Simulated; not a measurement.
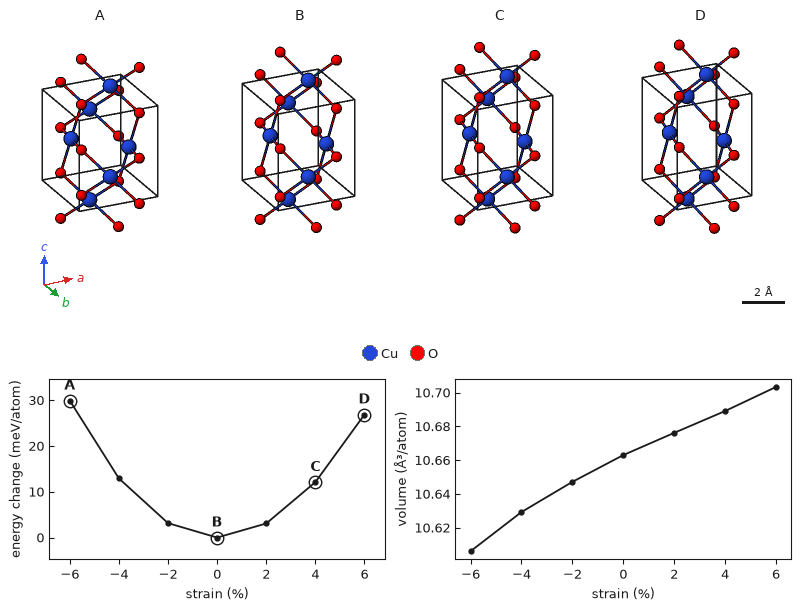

Members of a series of calculations on crystalline CuO (set up in Cccm), marked on the first curve. Style: ball-and-stick. Shown: the cell of the calculation, from a free direction.

These are results of an electronic-structure code, DFT PBEsol, scalar-relativistic, plane waves, PAW, not measurements. Set-up: plane-wave cutoff 420 eV; k-point mesh 10 × 10 × 8; occupations gaussian; smearing width 0.1 eV; no spin polarisation.

Question: Describe the series.

Answer: Uniaxial strain along c; a, b and atoms relaxed. A (strain −6.0 %): energy change 29.9 meV/atom, volume 10.61 Å³ per atom. B (strain 0.0 %): energy change 0.0 meV/atom, volume 10.66 Å³ per atom. C (strain 4.0 %): energy change 12.1 meV/atom, volume 10.69 Å³ per atom. D (strain 6.0 %): energy change 26.9 meV/atom, volume 10.70 Å³ per atom. The rest compares A with D. The volume changes by +0.9 %, with a 4.209 → 3.981 Å (−5.4 %), b 4.211 → 3.985 Å (−5.4 %), c 4.787 → 5.398 Å (+12.8 %). Near-neighbour distances before and after: Cu–O 1.910 → 1.950 Å.

Wall-clock times with 8 atoms in the input, where recorded: PBEsol single point, 41 s on one thread of Intel Xeon Platinum 8375C (Ice Lake); PBEsol cell relaxation (6 runs), 5 to 7.3 min each on one thread of virtual AMD Turin (Zen 5). This isn't a like-for-like benchmark. The hosts were shared with other jobs. The program was a development build.
